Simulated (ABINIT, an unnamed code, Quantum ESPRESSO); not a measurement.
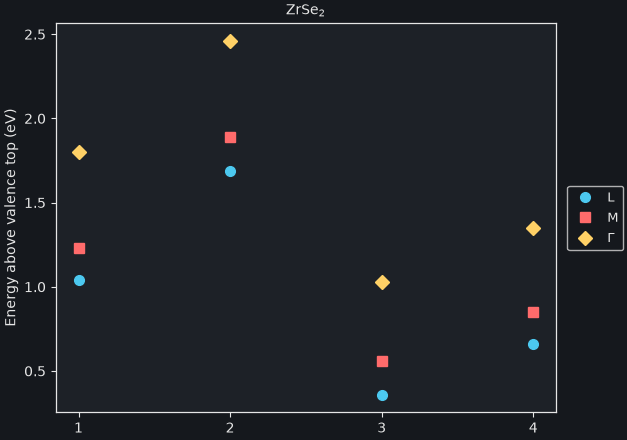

Lowest conduction level at each named k point, counted from the valence-band top at Γ, by several methods on one cell of CdI2-type ZrSe2, space group P-3m1, 3 atoms in the cell; a = 3.798 Å, c = 6.192 Å (hexagonal axes). All runs are without spin-orbit coupling and carry no moments.

Which column is which method? They are PBE0, PBE, r2SCAN and HSE06.

Answer. 1 is HSE06; 2 is PBE0; 3 is PBE; 4 is r2SCAN.

```csv
method,program,L (eV),M (eV),Γ (eV)
PBE,ABINIT,0.36,0.56,1.03
r2SCAN,Quantum ESPRESSO,0.66,0.85,1.35
HSE06,unnamed code,1.04,1.23,1.80
PBE0,unnamed code,1.69,1.89,2.46
```

Do the methods agree on which of these conduction levels is lowest?

Answer. Yes: all put it at L.

Settings. PBE: PseudoDojo NC SR PBE v0.4.1 standard, 6×6×4 k mesh, 1170 eV cutoff, Fermi-Dirac smearing of 0.05 eV (ABINIT). r2SCAN: SG15 PBE 1.2, 6×6×4 k mesh, 952 eV cutoff, Fermi-Dirac smearing of 0.05 eV (Quantum ESPRESSO 7.5). HSE06: unnamed-code PAW, 6×6×4 k mesh, 420 eV cutoff, Fermi-Dirac smearing of 0.05 eV (unnamed code). PBE0: unnamed-code PAW, 6×6×4 k mesh, 420 eV cutoff, Fermi-Dirac smearing of 0.05 eV (unnamed code).

These are four of the 11 methods that were run on this cell. The runs come from different programs, which adds differences of its own. Spin-orbit coupling is left out, which matters for Se. LDA, GGA and most meta-GGA functionals understate gaps. HSE06 and PBE0: the k mesh is thin for exact exchange. HSE06 and PBE0: the PAW data sets were made with another functional. r2SCAN: the potentials were made for another functional.

Timing: HSE06 band structure in the unnamed code, 90 s on one NVIDIA H100 GPU, with 2 threads. Time covers all that its run computed. The hosts were shared with other jobs. The unnamed code was a development build.
